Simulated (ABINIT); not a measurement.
**Single-point calculation, with input and output: SiO2 (part 2 of 2)**

Continued. System: SiO2 (P1, 12 atoms in the cell). Method: Kohn-Sham DFT of a periodic cell, PBE, JTH PAW PBE v2.0, no spin polarisation (ABINIT 10.8.3); cutoff 625.86 eV, 6×6×3 k-mesh, fermi-dirac of 0.05 eV. The structure derives from a Materials Project entry.

**The program's output, continued**
```
--- !ResultsGS
iteration_state: {dtset: 1, }
comment   : Summary of ground state results
lattice_vectors:
- [  9.5791614,   0.0000000,   0.0000000, ]
- [ -4.7895807,   8.2957971,   0.0000000, ]
- [  0.0000000,   0.0000000,  16.1731994, ]
lattice_lengths: [   9.57916,    9.57916,   16.17320, ]
lattice_angles: [ 90.000,  90.000, 120.000, ] # degrees, (23, 13, 12)
lattice_volume:   1.2852321E+03
convergence: {deltae:  4.832E-12, res2:  8.761E-11, residm:  1.041E-05, diffor: null, }
etotal    :  -1.45748062E+02
entropy   :   0.00000000E+00
fermie    :   3.18920738E-02
cartesian_stress_tensor: # hartree/bohr^3
- [  1.32122589E-05,   8.26342193E-05,   8.80878739E-06, ]
- [  8.26342193E-05,  -1.47148686E-04,   2.21687533E-05, ]
- [  8.80878739E-06,   2.21687533E-05,  -1.46358506E-04, ]
pressure_GPa:   2.7489E+00
xred      :
- [  3.3848E-01,   6.6935E-01,   4.3552E-01, Si]
- [  3.4185E-01,   6.7816E-01,   6.2931E-02, Si]
- [  6.6136E-01,   3.2593E-01,   5.5947E-01, Si]
- [  6.5604E-01,   3.2723E-01,   9.3300E-01, Si]
- [  4.0699E-01,  -4.5350E-03,  -1.2640E-03,  O]
- [  3.4294E-01,   6.7803E-01,   2.5279E-01,  O]
- [  6.6450E-01,   3.2690E-01,   7.5421E-01,  O]
- [  7.4530E-03,   5.8574E-01,   5.0421E-01,  O]
- [  5.7650E-01,   5.8464E-01,   5.2300E-04,  O]
- [  5.7460E-01,  -5.8290E-03,   4.9724E-01,  O]
- [  4.2242E-01,   4.2918E-01,   4.9461E-01,  O]
- [ -3.1820E-03,   4.1685E-01,   3.2800E-03,  O]
cartesian_forces: # hartree/bohr
- [ -3.44477190E-02,  -1.01526298E-02,  -9.59937139E-04, ]
- [ -3.15197109E-02,  -4.36762676E-02,   1.45070915E-02, ]
- [  5.46451167E-03,   2.78688755E-02,   1.58237844E-02, ]
- [  1.80813512E-02,   2.43051036E-02,   7.15059980E-02, ]
- [ -7.10135588E-03,   2.81191018E-02,  -8.48026979E-03, ]
- [ -2.02754635E-03,   8.28615807E-04,  -3.70186498E-02, ]
- [ -4.25911664E-03,  -1.66630370E-03,  -8.55093900E-02, ]
- [ -1.88634641E-02,  -1.81184145E-02,   5.18048514E-03, ]
- [  3.02543483E-02,  -1.47238631E-02,  -1.44249939E-02, ]
- [  9.74303699E-03,   4.09761793E-02,   1.72754787E-02, ]
- [  4.41069213E-02,  -3.73656227E-02,   2.31066814E-02, ]
- [ -9.43125647E-03,   3.60522540E-03,  -1.00627860E-03, ]
force_length_stats: {min:   1.01468638E-02, max:   8.56316088E-02, mean:   4.46669552E-02, }
...

 Integrated electronic density in atomic spheres:
 ------------------------------------------------
 Atom  Sphere_radius  Integrated_density
    1        1.90945          2.14054050
    2        1.90945          2.01229427
    3        1.90945          1.86927960
    4        1.90945          1.99249952
    5        1.41465          4.75934605
    6        1.41465          4.76527122
    7        1.41465          4.76081517
    8        1.41465          4.71893296
    9        1.41465          4.73999886
   10        1.41465          4.77575496
   11        1.41465          4.76352125
   12        1.41465          4.69242672

================================================================================

 ----iterations are completed or convergence reached----

 Mean square residual over all n,k,spin=   62.441E-10; max=  10.411E-06
 reduced coordinates (array xred) for   12 atoms
       0.338477000221      0.669353000455      0.435520000292
       0.341846000230      0.678157000465      0.062931000042
       0.661360000445      0.325930000209      0.559467000380
       0.656044000434      0.327225000220      0.932995000638
       0.406988000275     -0.004535000012     -0.001263999999
       0.342936000233      0.678032000452      0.252789000168
       0.664495000449      0.326899000230      0.754205000513
       0.007452999992      0.585744000387      0.504209000348
       0.576504000383      0.584635000400      0.000523000000
       0.574599000383     -0.005829000011      0.497238000344
       0.422423000292      0.429183000296      0.494606000335
      -0.003182000000      0.416853000280      0.003280000001
 rms dE/dt=  3.7989E-01; max dE/dt=  1.3824E+00; dE/dt below (all hartree)
    1       0.330211946101     -0.080849000480      0.014931907243
    2       0.302164084224      0.211280226752     -0.235219431480
    3      -0.052113751708     -0.205104843885     -0.256514567557
    4      -0.172972492926     -0.115111144678     -1.157074110496
    5       0.068256721165     -0.267365907347      0.136559746632
    6       0.019653881003     -0.016668153141      0.598116656059
    7       0.041030452892     -0.006659093090      1.382367065643
    8       0.180927853978      0.059875579293     -0.084378366596
    9      -0.289579596896      0.266968794563      0.232704955507
   10      -0.093098436024     -0.293348034724     -0.279993109503
   11      -0.422275628543      0.521148253937     -0.374302312400
   12       0.090575214847     -0.075163009793      0.015681396858

 cartesian coordinates (angstrom) at end:
    1      0.01926501530000     2.93842403440000     3.72739292890000
    2      0.01402866200000     2.97707312570000     0.53859424230000
    3      2.52640108070000     1.43081534780000     4.78819190800000
    4      2.49617165850000     1.43650032890000     7.98502701540000
    5      2.07454636880000    -0.01990840860000    -0.01081792950000
    6      0.01987076970000     2.97652438230000     2.16349175950000
    7      2.53983666100000     1.43506920630000     6.45485484930000
    8     -1.44681000020000     2.57138497560000     4.31526694830000
    9      1.44056236660000     2.56651652470000     0.00447608950000
   10      2.92745860310000    -0.02558899970000     4.25560572470000
   11      1.05351322990000     1.88409052080000     4.23307978280000
   12     -1.07265912190000     1.82996247720000     0.02807184240000

 cartesian forces (hartree/bohr) at end:
    1     -0.03444771901588    -0.01015262979520    -0.00095993713947
    2     -0.03151971093272    -0.04367626756085     0.01450709154332
    3      0.00546451167408     0.02786887546296     0.01582378439886
    4      0.01808135115943     0.02430510355368     0.07150599802320
    5     -0.00710135588106     0.02811910181329    -0.00848026979115
    6     -0.00202754635204     0.00082861580725    -0.03701864977062
    7     -0.00425911664268    -0.00166630370372    -0.08550938998192
    8     -0.01886346413249    -0.01811841452625     0.00518048514169
    9      0.03025434831973    -0.01472386305762    -0.01442499393685
   10      0.00974303698515     0.04097617931145     0.01727547873545
   11      0.04410692128846    -0.03736562270239     0.02310668137344
   12     -0.00943125646997     0.00360522539741    -0.00100627859595
 frms,max,avg= 2.8486323E-02 8.5509390E-02  -2.419E-05 -3.956E-06  3.669E-05 h/b

 cartesian forces (eV/Angstrom) at end:
    1     -1.77137293284114    -0.52206921474507    -0.04936195239236
    2     -1.62080870351599    -2.24592397915121     0.74598464073157
    3      0.28099648822027     1.43307519551769     0.81369170964074
    4      0.92978046001376     1.24981867580396     3.67698625780449
    5     -0.36516640153690     1.44594235179699    -0.43607300571380
    6     -0.10426062539659     0.04260913798123    -1.90357550767804
    7     -0.21901258353821    -0.08568478154693    -4.39706962449142
    8     -0.96999832611591    -0.93168633496444     0.26639125669681
    9      1.55574114180441    -0.75713148017462    -0.74176301206946
   10      0.50100710561439     2.10707985890426     0.88834083382262
   11      2.26806908420608    -1.92141757320038     1.18819332954475
   12     -0.48497470691418     0.18538814377853    -0.05174492589590
 frms,max,avg= 1.4648256E+00 4.3970696E+00  -1.244E-03 -2.034E-04  1.887E-03 e/A
 length scales=  1.000000000000  1.000000000000  1.000000000000 bohr
              =  0.529177210544  0.529177210544  0.529177210544 angstroms
 Fermi (or HOMO) energy (eV) =   0.86783   Average Vxc (eV)=  -7.82726
 Eigenvalues (   eV  ) for nkpt=  56  k points:
 kpt#   1, nband= 40, wtk=  0.00926, kpt=  0.0000  0.0000  0.0000 (reduced coord)
 -20.13117  -19.59730  -18.75783  -18.33595  -18.08756  -17.94659  -17.85963  -17.27708
 -10.37673   -9.04316   -7.22145   -6.58845   -6.42900   -6.30664   -6.14757   -5.80540
  -3.66517   -3.23508   -3.14819   -2.86958   -2.81817   -2.59031   -2.54475   -2.50282
  -2.40928   -2.30752   -1.54821   -1.35194   -1.19347   -1.01769   -0.64494   -0.43103
   4.96888    7.16552    7.69441    8.30754    8.59705    8.86690    9.08371    9.49168
 prteigrs : prtvol=0 or 1, do not print more k-points.

--- !EnergyTerms
iteration_state     : {dtset: 1, }
comment             : Components of total free energy in Hartree
kinetic             :  6.91446394401470E+01
hartree             :  6.86361809255347E+01
xc                  : -3.36891375464525E+01
Ewald energy        : -7.12562252082730E+01
psp_core            :  2.77188596247554E+00
local_psp           : -1.97132219442071E+02
PAW spherical_terms :  1.57768150023612E+01
internal            : -1.45748060866278E+02
'-kT*entropy'       : -5.47846004305279E-14
total_energy        : -1.45748060866279E+02
total_energy_eV     : -3.96600677883505E+03
...

--- !EnergyTermsDC
iteration_state     : {dtset: 1, }
comment             : '"Double-counting" decomposition of free energy'
band_energy         : -1.77353423036778E+01
Ewald energy        : -7.12562252082730E+01
psp_core            :  2.77188596247554E+00
xc_dc               : -6.41517915560873E+01
PAW spherical_terms :  4.62341145846170E+00
internal            : -1.45748061647101E+02
'-kT*entropy'       : -5.47846004305279E-14
total_energy_dc     : -1.45748061647101E+02
total_energy_dc_eV  : -3.96600680008231E+03
...

--- !EnergyTermsWithPAWCore
iteration_state     : {dtset: 1, }
comment             : 'Components of total free energy, including PAW core contributions'
Total energy        : -1.76284154605122E+03
Total energy DC     : -1.76284154683204E+03
Total energy (eV)   : -4.79693622000620E+04
Total energy DC (eV): -4.79693622213092E+04
...

 Cartesian components of stress tensor (hartree/bohr^3)
  sigma(1 1)=  1.32122589E-05  sigma(3 2)=  2.21687533E-05
  sigma(2 2)= -1.47148686E-04  sigma(3 1)=  8.80878739E-06
  sigma(3 3)= -1.46358506E-04  sigma(2 1)=  8.26342193E-05

-Cartesian components of stress tensor (GPa)         [Pressure=  2.7489E+00 GPa]
- sigma(1 1)=  3.88718077E-01  sigma(3 2)=  6.52227241E-01
- sigma(2 2)= -4.32926380E+00  sigma(3 1)=  2.59163473E-01
- sigma(3 3)= -4.30601592E+00  sigma(2 1)=  2.43118267E+00

== END DATASET(S) ==============================================================
================================================================================

 -outvars: echo values of variables after computation  --------
            acell      1.0000000000E+00  1.0000000000E+00  1.0000000000E+00 Bohr
           etotal     -1.4574806165E+02
            fcart     -3.4447719016E-02 -1.0152629795E-02 -9.5993713947E-04
                      -3.1519710933E-02 -4.3676267561E-02  1.4507091543E-02
                       5.4645116741E-03  2.7868875463E-02  1.5823784399E-02
                       1.8081351159E-02  2.4305103554E-02  7.1505998023E-02
                      -7.1013558811E-03  2.8119101813E-02 -8.4802697912E-03
                      -2.0275463520E-03  8.2861580725E-04 -3.7018649771E-02
                      -4.2591166427E-03 -1.6663037037E-03 -8.5509389982E-02
                      -1.8863464132E-02 -1.8118414526E-02  5.1804851417E-03
                       3.0254348320E-02 -1.4723863058E-02 -1.4424993937E-02
                       9.7430369851E-03  4.0976179311E-02  1.7275478735E-02
                       4.4106921288E-02 -3.7365622702E-02  2.3106681373E-02
                      -9.4312564700E-03  3.6052253974E-03 -1.0062785959E-03
            rprim      9.5791613548E+00  0.0000000000E+00  0.0000000000E+00
                      -4.7895806773E+00  8.2957970802E+00  0.0000000000E+00
                       0.0000000000E+00  0.0000000000E+00  1.6173199381E+01
           strten      1.3212258880E-05 -1.4714868564E-04 -1.4635850626E-04
                       2.2168753344E-05  8.8087873949E-06  8.2634219343E-05
           xangst      1.9265015300E-02  2.9384240344E+00  3.7273929289E+00
                       1.4028662000E-02  2.9770731257E+00  5.3859424230E-01
                       2.5264010807E+00  1.4308153478E+00  4.7881919080E+00
                       2.4961716585E+00  1.4365003289E+00  7.9850270154E+00
                       2.0745463688E+00 -1.9908408600E-02 -1.0817929500E-02
                       1.9870769700E-02  2.9765243823E+00  2.1634917595E+00
                       2.5398366610E+00  1.4350692063E+00  6.4548548493E+00
                      -1.4468100002E+00  2.5713849756E+00  4.3152669483E+00
                       1.4405623666E+00  2.5665165247E+00  4.4760895000E-03
                       2.9274586031E+00 -2.5588999700E-02  4.2556057247E+00
                       1.0535132299E+00  1.8840905208E+00  4.2330797828E+00
                      -1.0726591219E+00  1.8299624772E+00  2.8071842400E-02
             xred      3.3847700022E-01  6.6935300046E-01  4.3552000029E-01
                       3.4184600023E-01  6.7815700046E-01  6.2931000042E-02
                       6.6136000045E-01  3.2593000021E-01  5.5946700038E-01
                       6.5604400043E-01  3.2722500022E-01  9.3299500064E-01
                       4.0698800027E-01 -4.5350000118E-03 -1.2639999992E-03
                       3.4293600023E-01  6.7803200045E-01  2.5278900017E-01
                       6.6449500045E-01  3.2689900023E-01  7.5420500051E-01
                       7.4529999916E-03  5.8574400039E-01  5.0420900035E-01
                       5.7650400038E-01  5.8463500040E-01  5.2299999961E-04
                       5.7459900038E-01 -5.8290000107E-03  4.9723800034E-01
                       4.2242300029E-01  4.2918300030E-01  4.9460600034E-01
                      -3.1820000001E-03  4.1685300028E-01  3.2800000009E-03
 Calculation completed.
```

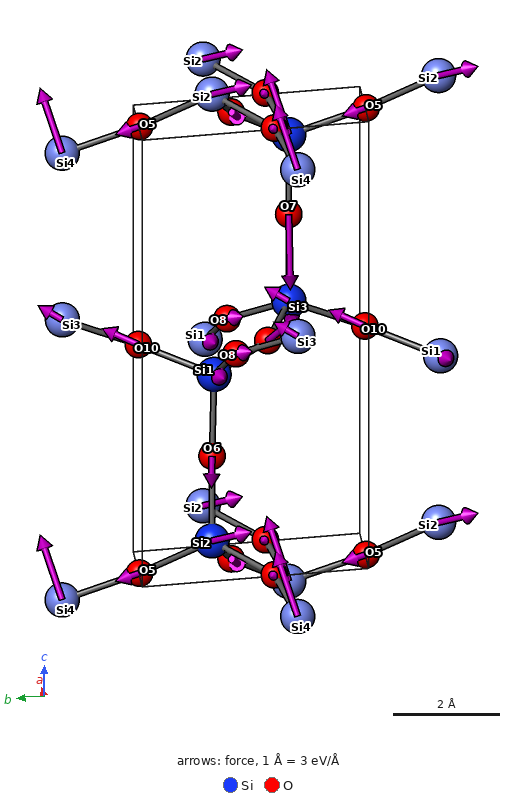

Forces on the atoms as pink arrows (ball-and-stick view of the cell of the calculation, seen at an oblique angle; neighbours outside the cell are drawn fainter; atoms are numbered from 1 in the order of the input). The largest act on O7 (4.40 eV/Å); Si4 (3.99 eV/Å); O11 (3.20 eV/Å); Si2 (2.87 eV/Å), among others. The geometry is not a stationary point of this energy.

This output came from the following input.

**The input**
```
# Pseudopotentials
pp_dirpath "./"
pseudos "Si.GGA_PBE-JTH.xml, O.GGA_PBE-JTH.xml"

# Structure
acell 3*1.0
rprim
     9.5791613548     0.0000000000     0.0000000000
    -4.7895806773     8.2957970802     0.0000000000
     0.0000000000     0.0000000000    16.1731993813
ntypat 2
znucl 14 8
natom 12
typat 1 1 1 1 2 2 2 2 2 2 2 2
xcart
     0.0192650153     2.9384240344     3.7273929289
     0.0140286620     2.9770731257     0.5385942423
     2.5264010807     1.4308153478     4.7881919080
     2.4961716585     1.4365003289     7.9850270154
     2.0745463688    -0.0199084086    -0.0108179295
     0.0198707697     2.9765243823     2.1634917595
     2.5398366610     1.4350692063     6.4548548493
    -1.4468100002     2.5713849756     4.3152669483
     1.4405623666     2.5665165247     0.0044760895
     2.9274586031    -0.0255889997     4.2556057247
     1.0535132299     1.8840905208     4.2330797828
    -1.0726591219     1.8299624772     0.0280718424 Angstrom
chkprim 0
chksymtnons 0
tolsym 1.0e-6

# Plane-wave basis
ecut 23.0
pawecutdg 45.0
pawxcdev 0
pawovlp 30

# k points
kptopt 1
ngkpt 6 6 3
nshiftk 1
shiftk 0.0 0.0 0.0

# Exchange and correlation
ixc 11

# Bands and occupations
nband 40
occopt 3
tsmear 0.00183747

# SCF cycle
nstep 100
tolvrs 1.0e-9

# Output
iomode 3
prtwf 0
prteig 0
prtebands 0
enunit 1
prtden 1
prtvha 1
prtvclmb 1
prtpot 1
```

Launch command:
```bash
mpirun --bind-to none -np 4 abinit run.abi > log 2>&1
```

**Results in brief**

- outcome: converged
- space group (tolerance 0.01 Å): P1 (1)
- electrons treated: 64
- free energy: −3966.0068 eV
- Fermi energy: 0.868 eV
- gap on the k-point mesh: 5.38 eV
- pressure: 2.75 GPa
- largest force (length of the vector): 4.403 eV/Å
- hardware: 4 threads of Arm Neoverse N1, 24 GiB of memory available, shared host
- wall time: 15 min (CPU time 59 min)
- peak memory: 1 GiB
